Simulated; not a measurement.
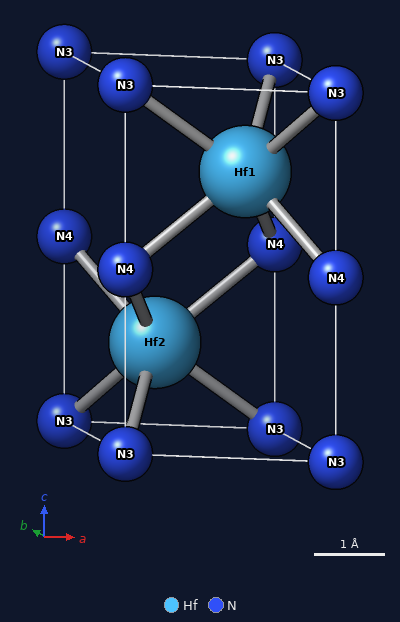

Figure 1. The structure as given in the input (ball-and-stick view of the cell of the calculation, seen slightly off an axis; atoms are numbered from 1 in the order of the input).

# Geometry relaxation of HfN (part 1 of 2)

The run: geometry relaxation of HfN (P6₃/mmc, 4 atoms in the cell). Method and program: DFT PBEsol, scalar-relativistic, plane waves, PAW, no spin polarisation.

The structure derives from a Materials Project entry. It belongs to a series of runs on one base structure; here: relaxed at 8 GPa. Figures and captions count atoms from 1; the log counts them from 0 in places.

The program's output
```
band count auto-derived: 39 (N_el = 62.0; filled up to band 31; 38 by the electrons, moments and atoms)
Engine: dft, x86_64-unknown-linux-gnu
Pseudopotentials: kind: paw
Pseudopotential: Hf, paw, valence charge 26, recommended cutoff 420 eV (normal), Hf.paw
Pseudopotential: N, paw, valence charge 5, recommended cutoff 420 eV (normal), N.paw
Functional definition: PBEsol
  exchange = pbesol_x
  correlation = pbesol_c
Crystal: 4 atoms, lattice volume = 45.206 Å³
Basis set: ecut = 420 eV, 893 PW (Γ), exchange–correlation on 48×48×72 points (8 copies of the dense FFT grid, shifted against one another)
Bands: 39, of which v1, the nominal top of the filled ones, is band 31 counted from 1 (30 counted from 0)
Symmetry: 24 space group operations
Space group: P63/mmc (ITA 194), of the structure as read, at distance tolerance 3.6e-5 Å
k-points: 185 of 2592
Non-local potential: Hf, projectors of the file, l = 0: 3, l = 1: 2, l = 2: 2, l = 3: 3
Non-local potential: N, projectors of the file, l = 0: 2, l = 1: 2, l = 2: 1
PAW form: soft (Blöchl's): semilocal exchange-correlation on the pseudo side does not see the compensation charge
PAW frozen core: Hf, regenerated for the run's functional, and the local potential with it (the file was generated under x = pbe(κ = 0.804, μ = 0.2195149727645171), c = pbe(β = 0.06672455060314922))
PAW frozen core: N, regenerated for the run's functional, and the local potential with it (the file was generated under x = pbe(κ = 0.804, μ = 0.2195149727645171), c = pbe(β = 0.06672455060314922))
PAW one-centre angular grid: Hf, 590 points (default); XC on 64 Gauss nodes
PAW one-centre angular grid: N, 110 points (default); XC on 64 Gauss nodes
Initial density: superposition of atomic densities (neutral atoms: chi_scale 0, normalization atom), corrected by the library's trained network
Initial wavefunctions: pseudopotential atomic-orbital guess
Functional: x = pbesol(κ = 0.804, μ = 0.12345679012345678), c = pbesol(β = 0.046)
SCF iter   1: F=—  HF=-31960.434204 eV  |F-HF|=—  |Δ(HF+E_count)|=         —  Δρ=8.62e-3  dr2=2.69e-2  ethr=1.77e-3  ⟨swp⟩=5.0  Hψ=23200  notcnv=0  defer=4
preconditioner: auto → Kerker (q_TF=auto, 2.876 Å⁻¹)  [metal: Δε(μ)=0.038 eV  Ē_g=18.708 eV  σ=0.150 eV  W_gap=0.06  n_scr=22 (ndim 8)  ℏωp=42.1 eV  f_vac=0.000  D(μ)=0.89/eV (n_scr^D=2)]
SCF iter   2: F=—  HF=-31960.428590 eV  |F-HF|=—  |Δ(HF+E_count)|=   5.61e-3  Δρ=3.26e-3  dr2=3.09e-3  ethr=4.34e-5  ⟨swp⟩=2.0  Hψ=9746  notcnv=0  defer=3
SCF iter   3: F=—  HF=-31960.428317 eV  |F-HF|=—  |Δ(HF+E_count)|=   2.73e-4  Δρ=1.20e-3  dr2=5.12e-4  ethr=4.99e-6  ⟨swp⟩=2.0  Hψ=9639  notcnv=0  defer=3
SCF iter   4: F=—  HF=-31960.428251 eV  |F-HF|=—  |Δ(HF+E_count)|=   6.56e-5  Δρ=2.75e-4  dr2=3.31e-5  ethr=8.26e-7  ⟨swp⟩=2.0  Hψ=12830  notcnv=0  defer=3
SCF iter   5: F=—  HF=-31960.428241 eV  |F-HF|=—  |Δ(HF+E_count)|=   1.07e-5  Δρ=9.02e-5  dr2=3.06e-6  ethr=5.33e-8  ⟨swp⟩=2.0  Hψ=12636  notcnv=0  defer=3
SCF iter   6: F=—  HF=-31960.428233 eV  |F-HF|=—  |Δ(HF+E_count)|=   7.21e-6  Δρ=2.90e-5  dr2=2.45e-7  ethr=4.93e-9  ⟨swp⟩=2.6  Hψ=13462  notcnv=0  defer=3
SCF iter   7: F=—  HF=-31960.428234 eV  |F-HF|=—  |Δ(HF+E_count)|=   2.13e-7  Δρ=1.09e-5  dr2=3.80e-8  ethr=1.61e-10  ⟨swp⟩=11.9  Hψ=62234  notcnv=0
SCF iter   8: F=-31960.428234 eV  HF=-31960.428234 eV  |F-HF|=2.26e-9  |Δ(HF+E_count)|=   2.30e-8  Δρ=3.06e-6  dr2=4.27e-9  ethr=6.12e-11  ⟨swp⟩=9.5  Hψ=51090  notcnv=0
SCF 1 converged in 8 iterations: F = -31960.428234 eV  dr2 = 4.27e-9
  greatest PAW one-centre occupation: 0.998 electrons in one spin orbital (limit 2), on the Hf atom at site 1 (counted from 0), in its partial waves of l = 3
relax step   1: F+E_penalty+E_count = -31960.42823358 eV  Δ(F+E_penalty+E_count) = +0.000e0 eV  max|allowed force component| = 7.401e-17 eV/Å  Δτ_max = 0.0000 Å  P = +2.999 GPa  Ω = 45.206 Å³  (8 SCF iters, dr2 threshold 1.00e-7 eV, accepted)
Crystal: 4 atoms, lattice volume = 44.037 Å³
Basis set: ecut = 420 eV, 845 PW (Γ), exchange–correlation on 48×48×72 points (8 copies of the dense FFT grid, shifted against one another)
Initial density: handed on by an earlier stage of this run
Initial wavefunctions: those handed on with the density
iter 1 solved again at ethr=8.32e-6 eV; its pass at ethr=3.10e-3 eV (dr2=5.16e-3 eV) is discarded
SCF iter   1: F=—  HF=-31960.381623 eV  |F-HF|=—  |Δ(HF+E_count)|=         —  Δρ=3.60e-3  dr2=5.32e-3  ethr=8.32e-6  ⟨swp⟩=1.4  Hψ=31996  notcnv=0
preconditioner: auto → Kerker (q_TF=auto, 2.888 Å⁻¹)  [metal: Δε(μ)=0.022 eV  Ē_g=18.807 eV  σ=0.150 eV  W_gap=0.04  n_scr=22 (ndim 8)  ℏωp=42.6 eV  f_vac=0.000  D(μ)=0.88/eV (n_scr^D=2)]
SCF iter   2: F=—  HF=-31960.380442 eV  |F-HF|=—  |Δ(HF+E_count)|=   1.18e-3  Δρ=9.34e-4  dr2=3.43e-4  ethr=8.32e-6  ⟨swp⟩=2.0  Hψ=11375  notcnv=0
SCF iter   3: F=—  HF=-31960.380436 eV  |F-HF|=—  |Δ(HF+E_count)|=   6.39e-6  Δρ=4.44e-4  dr2=7.60e-5  ethr=5.53e-7  ⟨swp⟩=2.0  Hψ=12773  notcnv=0
SCF iter   4: F=—  HF=-31960.380436 eV  |F-HF|=—  |Δ(HF+E_count)|=   5.36e-7  Δρ=2.75e-4  dr2=3.58e-5  ethr=1.23e-7  ⟨swp⟩=2.0  Hψ=11655  notcnv=0
SCF iter   5: F=—  HF=-31960.380418 eV  |F-HF|=—  |Δ(HF+E_count)|=   1.85e-5  Δρ=5.33e-5  dr2=1.30e-6  ethr=5.77e-8  ⟨swp⟩=2.0  Hψ=12389  notcnv=0
SCF iter   6: F=—  HF=-31960.380420 eV  |F-HF|=—  |Δ(HF+E_count)|=   1.77e-6  Δρ=2.47e-5  dr2=2.54e-7  ethr=6.45e-10  ⟨swp⟩=10.9  Hψ=66600  notcnv=0
SCF iter   7: F=-31960.380419 eV  HF=-31960.380419 eV  |F-HF|=7.07e-9  |Δ(HF+E_count)|=   1.82e-7  Δρ=5.15e-6  dr2=1.12e-8  ethr=4.10e-10  ⟨swp⟩=8.7  Hψ=52593  notcnv=0
SCF 2 converged in 7 iterations: F = -31960.380419 eV  dr2 = 1.12e-8
  Residual-converged pass: ⟨swp⟩=1.0  Hψ=7957  notcnv=0  max |occ|·‖R‖ = 7.1e-9 eV (tolerance 1.0e-8 eV)  dr2=1.12e-8  dr2_onsite=2.05e-9  max |Δocc| = 6.5e-11
relax step   2: F+E_penalty+E_count = -31960.38041945 eV  Δ(F+E_penalty+E_count) = +4.781e-2 eV  max|allowed force component| = 1.434e-16 eV/Å  Δτ_max = 0.0000 Å  P = +11.135 GPa  Ω = 44.037 Å³  energy of the carried Pulay correction = +3.868e-3 eV  (7 SCF iters, dr2 threshold 4.00e-7 eV, accepted)
Crystal: 4 atoms, lattice volume = 44.454 Å³
Basis set: ecut = 420 eV, 881 PW (Γ), exchange–correlation on 48×48×72 points (8 copies of the dense FFT grid, shifted against one another)
iter 1 solved again at ethr=1.27e-6 eV; its pass at ethr=3.10e-3 eV (dr2=7.90e-4 eV) is discarded
SCF iter   1: F=—  HF=-31960.404380 eV  |F-HF|=—  |Δ(HF+E_count)|=         —  Δρ=1.42e-3  dr2=7.51e-4  ethr=1.27e-6  ⟨swp⟩=2.1  Hψ=32145  notcnv=0
preconditioner: auto → Kerker (q_TF=auto, 2.884 Å⁻¹)  [metal: Δε(μ)=0.025 eV  Ē_g=18.783 eV  σ=0.150 eV  W_gap=0.04  n_scr=22 (ndim 8)  ℏωp=42.4 eV  f_vac=0.000  D(μ)=0.85/eV (n_scr^D=2)]
SCF iter   2: F=—  HF=-31960.404221 eV  |F-HF|=—  |Δ(HF+E_count)|=   1.58e-4  Δρ=5.07e-4  dr2=8.69e-5  ethr=1.21e-6  ⟨swp⟩=2.0  Hψ=11319  notcnv=0
SCF iter   3: F=—  HF=-31960.404223 eV  |F-HF|=—  |Δ(HF+E_count)|=   1.31e-6  Δρ=2.35e-4  dr2=2.30e-5  ethr=1.40e-7  ⟨swp⟩=2.0  Hψ=10940  notcnv=0
SCF iter   4: F=—  HF=-31960.404221 eV  |F-HF|=—  |Δ(HF+E_count)|=   1.53e-6  Δρ=1.22e-4  dr2=6.65e-6  ethr=3.70e-8  ⟨swp⟩=2.0  Hψ=12721  notcnv=0
SCF iter   5: F=—  HF=-31960.404215 eV  |F-HF|=—  |Δ(HF+E_count)|=   6.68e-6  Δρ=4.07e-5  dr2=4.74e-7  ethr=1.07e-8  ⟨swp⟩=2.0  Hψ=12938  notcnv=0
SCF iter   6: F=-31960.404215 eV  HF=-31960.404215 eV  |F-HF|=7.93e-8  |Δ(HF+E_count)|=   2.64e-7  Δρ=1.14e-5  dr2=5.67e-8  ethr=6.45e-10  ⟨swp⟩=9.5  Hψ=60020  notcnv=0
SCF 3 converged in 6 iterations: F = -31960.404215 eV  dr2 = 5.67e-8
relax step   3: F+E_penalty+E_count = -31960.40421471 eV  Δ(F+E_penalty+E_count) = -2.380e-2 eV  max|allowed force component| = 8.789e-17 eV/Å  Δτ_max = 0.0000 Å  P = +8.120 GPa  Ω = 44.454 Å³  energy of the carried Pulay correction = +2.482e-3 eV  (6 SCF iters, dr2 threshold 4.00e-7 eV, accepted)
Crystal: 4 atoms, lattice volume = 44.491 Å³
iter 1 solved again at ethr=6.49e-8 eV; its pass at ethr=3.10e-3 eV (dr2=4.03e-5 eV) is discarded
SCF iter   1: F=—  HF=-31960.406531 eV  |F-HF|=—  |Δ(HF+E_count)|=         —  Δρ=4.12e-4  dr2=4.63e-5  ethr=6.49e-8  ⟨swp⟩=3.0  Hψ=32708  notcnv=0
preconditioner: auto → Kerker (q_TF=auto, 2.883 Å⁻¹)  [metal: Δε(μ)=0.048 eV  Ē_g=18.776 eV  σ=0.150 eV  W_gap=0.08  n_scr=22 (ndim 8)  ℏωp=42.4 eV  f_vac=0.000  D(μ)=0.87/eV (n_scr^D=2)]
SCF iter   2: F=—  HF=-31960.406528 eV  |F-HF|=—  |Δ(HF+E_count)|=   3.51e-6  Δρ=2.25e-4  dr2=1.47e-5  ethr=6.49e-8  ⟨swp⟩=2.0  Hψ=8067  notcnv=0
SCF iter   3: F=—  HF=-31960.406523 eV  |F-HF|=—  |Δ(HF+E_count)|=   4.48e-6  Δρ=5.86e-5  dr2=1.88e-6  ethr=2.37e-8  ⟨swp⟩=2.7  Hψ=12061  notcnv=0
SCF iter   4: F=—  HF=-31960.406523 eV  |F-HF|=—  |Δ(HF+E_count)|=   6.04e-7  Δρ=2.34e-5  dr2=1.83e-7  ethr=6.45e-10  ⟨swp⟩=10.5  Hψ=66713  notcnv=0
SCF iter   5: F=-31960.406522 eV  HF=-31960.406522 eV  |F-HF|=1.49e-8  |Δ(HF+E_count)|=   1.67e-7  Δρ=1.46e-5  dr2=4.74e-8  ethr=2.95e-10  ⟨swp⟩=8.7  Hψ=52455  notcnv=0
SCF 4 converged in 5 iterations: F = -31960.406522 eV  dr2 = 4.74e-8
  Residual-converged pass: ⟨swp⟩=1.0  Hψ=7957  notcnv=0  max |occ|·‖R‖ = 7.1e-9 eV (tolerance 1.0e-8 eV)  dr2=4.74e-8  dr2_onsite=9.38e-9  max |Δocc| = 5.0e-11
relax step   4: F+E_penalty+E_count = -31960.40652235 eV  Δ(F+E_penalty+E_count) = -2.308e-3 eV  max|allowed force component| = 7.401e-17 eV/Å  Δτ_max = 0.0000 Å  P = +7.850 GPa  Ω = 44.491 Å³  energy of the carried Pulay correction = +2.354e-3 eV  (5 SCF iters, dr2 threshold 4.00e-7 eV, accepted)
Crystal: 4 atoms, lattice volume = 44.470 Å³
iter 1 solved again at ethr=4.55e-9 eV; its pass at ethr=3.10e-3 eV (dr2=2.82e-6 eV) is discarded
SCF iter   1: F=—  HF=-31960.405567 eV  |F-HF|=—  |Δ(HF+E_count)|=         —  Δρ=9.35e-5  dr2=2.83e-6  ethr=4.55e-9  ⟨swp⟩=2.3  Hψ=30862  notcnv=0
preconditioner: auto → Kerker (q_TF=auto, 2.884 Å⁻¹)  [metal: Δε(μ)=0.046 eV  Ē_g=18.777 eV  σ=0.150 eV  W_gap=0.08  n_scr=22 (ndim 8)  ℏωp=42.4 eV  f_vac=0.000  D(μ)=0.87/eV (n_scr^D=2)]
SCF iter   2: F=—  HF=-31960.405572 eV  |F-HF|=—  |Δ(HF+E_count)|=   5.57e-6  Δρ=3.83e-5  dr2=3.39e-7  ethr=4.55e-9  ⟨swp⟩=2.0  Hψ=11359  notcnv=0
SCF iter   3: F=-31960.405572 eV  HF=-31960.405572 eV  |F-HF|=2.81e-8  |Δ(HF+E_count)|=   4.32e-8  Δρ=1.48e-5  dr2=5.96e-8  ethr=4.21e-10  ⟨swp⟩=8.8  Hψ=49673  notcnv=0
SCF 5 converged in 3 iterations: F = -31960.405572 eV  dr2 = 5.96e-8
relax step   5: F+E_penalty+E_count = -31960.40557224 eV  Δ(F+E_penalty+E_count) = +9.501e-4 eV  max|allowed force component| = 1.110e-16 eV/Å  Δτ_max = 0.0000 Å  P = +7.999 GPa  Ω = 44.470 Å³  energy of the carried Pulay correction = +2.425e-3 eV  (3 SCF iters, dr2 threshold 2.61e-7 eV, accepted)
Initial wavefunctions: pseudopotential atomic-orbital guess (no wavefunctions were taken with the density)
iter 1 solved again at ethr=6.74e-9 eV; its pass at ethr=3.10e-3 eV (dr2=4.18e-6 eV) is discarded
SCF iter   1: F=—  HF=-31960.403288 eV  |F-HF|=—  |Δ(HF+E_count)|=         —  Δρ=9.15e-5  dr2=5.94e-7  ethr=6.74e-9  ⟨swp⟩=4.1  Hψ=47606  notcnv=0
SCF iter   2: F=—  HF=-31960.403294 eV  |F-HF|=—  |Δ(HF+E_count)|=   6.29e-6  Δρ=4.91e-5  dr2=2.12e-7  ethr=9.58e-10  ⟨swp⟩=2.0  Hψ=12996  notcnv=0
SCF iter   3: F=—  HF=-31960.403294 eV  |F-HF|=—  |Δ(HF+E_count)|=   1.00e-7  Δρ=2.54e-5  dr2=5.33e-8  ethr=3.41e-10  ⟨swp⟩=2.3  Hψ=11388  notcnv=0
SCF iter   4: F=—  HF=-31960.403294 eV  |F-HF|=—  |Δ(HF+E_count)|=   3.64e-8  Δρ=2.49e-6  dr2=1.51e-9  ethr=8.59e-11  ⟨swp⟩=2.0  Hψ=11245  notcnv=0
SCF iter   5: F=—  HF=-31960.403294 eV  |F-HF|=—  |Δ(HF+E_count)|=  4.07e-10  Δρ=9.05e-7  dr2=3.57e-10  ethr=2.44e-12  ⟨swp⟩=2.0  Hψ=12956  notcnv=0
SCF iter   6: F=—  HF=-31960.403294 eV  |F-HF|=—  |Δ(HF+E_count)|=    0.00e0  Δρ=2.22e-7  dr2=2.09e-11  ethr=1.00e-12  ⟨swp⟩=2.1  Hψ=12872  notcnv=0
SCF iter   7: F=—  HF=-31960.403294 eV  |F-HF|=—  |Δ(HF+E_count)|=    0.00e0  Δρ=6.33e-8  dr2=1.63e-12  ethr=1.00e-12  ⟨swp⟩=6.2  Hψ=34899  notcnv=0
SCF iter   8: F=-31960.403294 eV  HF=-31960.403294 eV  |F-HF|=0.00e0  |Δ(HF+E_count)|=  7.28e-12  Δρ=1.06e-8  dr2=3.73e-14  ethr=1.00e-12  ⟨swp⟩=5.5  Hψ=31345  notcnv=0
SCF 6 converged in 8 iterations: F = -31960.403294 eV  dr2 = 3.73e-14
relax step   6: F+E_penalty+E_count = -31960.40329432 eV  Δ(F+E_penalty+E_count) = +2.278e-3 eV  max|allowed force component| = 7.401e-17 eV/Å  Δτ_max = 0.0000 Å  P = +7.936 GPa  Ω = 44.470 Å³  stress off target by 6.47e-2 GPa  SCF on the basis re-selected at this cell (its energy is not comparable with the rows above)  (8 SCF iters)
basis re-selected at this cell: Δ(F+E_penalty+E_count) = +2.278e-3 eV, ΔP = -0.062 GPa vs the last step (what re-selecting the basis moved, of the pressure what is left beyond the Pulay correction that the steps carried, after the strain that the cell walked since its last selection, with what the two solves' SCF thresholds leave and, on support functions, any second-order correction that the steps lacked; it is no measure of the basis error at this ecutwfc). This SCF's stress stands 6.47e-2 GPa from its target on what of the cell is left free (relax.cell.stress_tol is 2.00e-2 GPa) and its largest allowed force component is 7.40e-17 eV/Å (relax.f_tol is 1.00e-3 eV/Å): not within both, so this SCF does not close the relaxation
Crystal: 4 atoms, lattice volume = 44.461 Å³
iter 1 solved again at ethr=5.80e-10 eV; its pass at ethr=3.10e-3 eV (dr2=3.60e-7 eV) is discarded
SCF iter   1: F=—  HF=-31960.402873 eV  |F-HF|=—  |Δ(HF+E_count)|=         —  Δρ=2.82e-5  dr2=3.34e-7  ethr=5.80e-10  ⟨swp⟩=2.2  Hψ=30459  notcnv=0
preconditioner: auto → Kerker (q_TF=auto, 2.884 Å⁻¹)  [metal: Δε(μ)=0.046 eV  Ē_g=18.778 eV  σ=0.150 eV  W_gap=0.08  n_scr=22 (ndim 8)  ℏωp=42.4 eV  f_vac=0.000  D(μ)=0.87/eV (n_scr^D=2)]
SCF iter   2: F=—  HF=-31960.402879 eV  |F-HF|=—  |Δ(HF+E_count)|=   6.13e-6  Δρ=7.16e-6  dr2=2.09e-8  ethr=5.38e-10  ⟨swp⟩=2.0  Hψ=11444  notcnv=0
SCF iter   3: F=-31960.402879 eV  HF=-31960.402879 eV  |F-HF|=1.52e-9  |Δ(HF+E_count)|=   1.09e-9  Δρ=3.41e-6  dr2=4.43e-9  ethr=1.69e-11  ⟨swp⟩=7.6  Hψ=43923  notcnv=0
SCF 7 converged in 3 iterations: F = -31960.402879 eV  dr2 = 4.43e-9
relax step   7: F+E_penalty+E_count = -31960.40287932 eV  Δ(F+E_penalty+E_count) = +4.150e-4 eV  max|allowed force component| = 7.401e-17 eV/Å  Δτ_max = 0.0000 Å  P = +8.000 GPa  Ω = 44.461 Å³  energy of the carried Pulay correction = +3.047e-5 eV  (3 SCF iters, dr2 threshold 1.05e-8 eV, accepted)
iter 1 solved again at ethr=9.16e-9 eV; its pass at ethr=3.10e-3 eV (dr2=5.68e-6 eV) is discarded
SCF iter   1: F=—  HF=-31960.402846 eV  |F-HF|=—  |Δ(HF+E_count)|=         —  Δρ=3.54e-6  dr2=4.16e-9  ethr=9.16e-9  ⟨swp⟩=4.0  Hψ=46654  notcnv=0
SCF iter   2: F=—  HF=-31960.402852 eV  |F-HF|=—  |Δ(HF+E_count)|=   6.20e-6  Δρ=2.62e-6  dr2=2.72e-9  ethr=6.71e-12  ⟨swp⟩=2.9  Hψ=15198  notcnv=0
SCF iter   3: F=—  HF=-31960.402852 eV  |F-HF|=—  |Δ(HF+E_count)|=  4.44e-10  Δρ=7.37e-7  dr2=2.20e-10  ethr=4.38e-12  ⟨swp⟩=2.5  Hψ=11891  notcnv=0
SCF iter   4: F=—  HF=-31960.402852 eV  |F-HF|=—  |Δ(HF+E_count)|=  2.18e-10  Δρ=4.33e-7  dr2=3.63e-11  ethr=1.00e-12  ⟨swp⟩=2.0  Hψ=10137  notcnv=0
SCF iter   5: F=—  HF=-31960.402852 eV  |F-HF|=—  |Δ(HF+E_count)|=  1.46e-11  Δρ=1.82e-7  dr2=9.11e-12  ethr=1.00e-12  ⟨swp⟩=1.0  Hψ=7215  notcnv=0
SCF iter   6: F=-31960.402852 eV  HF=-31960.402852 eV  |F-HF|=7.28e-12  |Δ(HF+E_count)|=    0.00e0  Δρ=1.06e-7  dr2=2.53e-12  ethr=1.00e-12  ⟨swp⟩=6.3  Hψ=34117  notcnv=0
SCF 8 converged in 6 iterations: F = -31960.402852 eV  dr2 = 2.53e-12
relax step   8: F+E_penalty+E_count = -31960.40285222 eV  Δ(F+E_penalty+E_count) = +2.710e-5 eV  max|allowed force component| = 4.626e-17 eV/Å  Δτ_max = 0.0000 Å  P = +7.999 GPa  Ω = 44.461 Å³  stress off target by 1.07e-3 GPa  SCF on the basis re-selected at this cell (its energy is not comparable with the rows above)  (6 SCF iters)
```

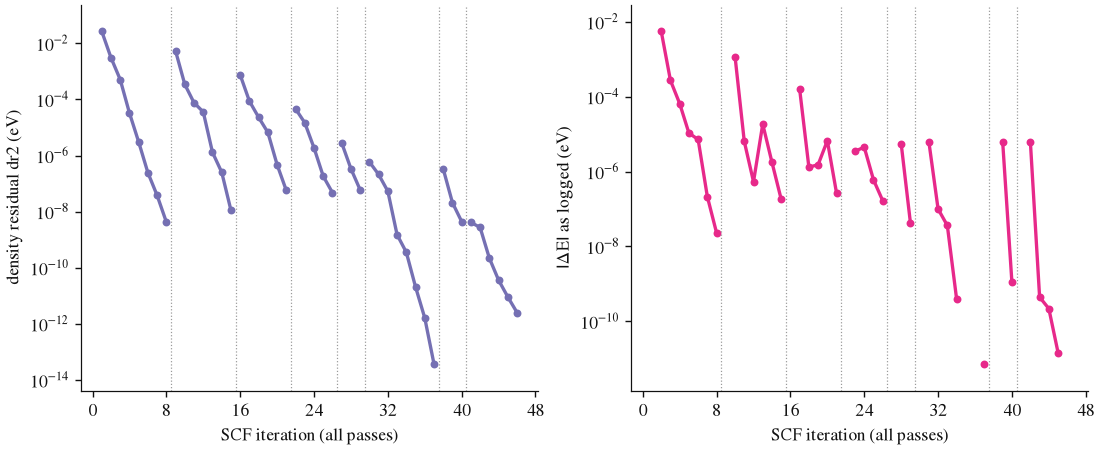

Figure 2. Convergence of the self-consistent field: density residual dr2 and size of the energy change against the SCF iteration. The dotted lines part the SCF passes of the relaxation: geometry steps, rejected trials and re-solves on a re-selected basis. The 8 passes take 3 to 8 iterations each, 46 in all.

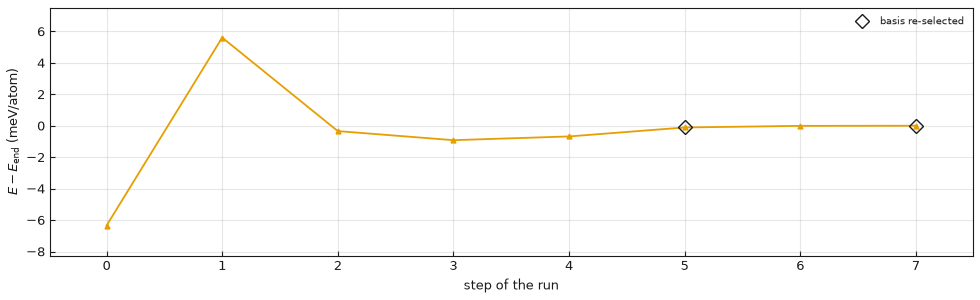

Figure 3. Progress of the relaxation, step by step (the first geometry is step 0 here and step 1 in the log).

The PBEsol cell relaxation behind this (4 atoms in its input) took 2.4 min on one thread of Intel Xeon Platinum 8259CL (Skylake/Cascade Lake), with a peak memory of 0.58 GiB. Launch command: `dft run input.yaml --threads 1 --pin off --max-ram 3072MiB --backend cpu --events-out ev --progress --plain --runs-dir out`. The host was shared with other jobs. The program was a development build.
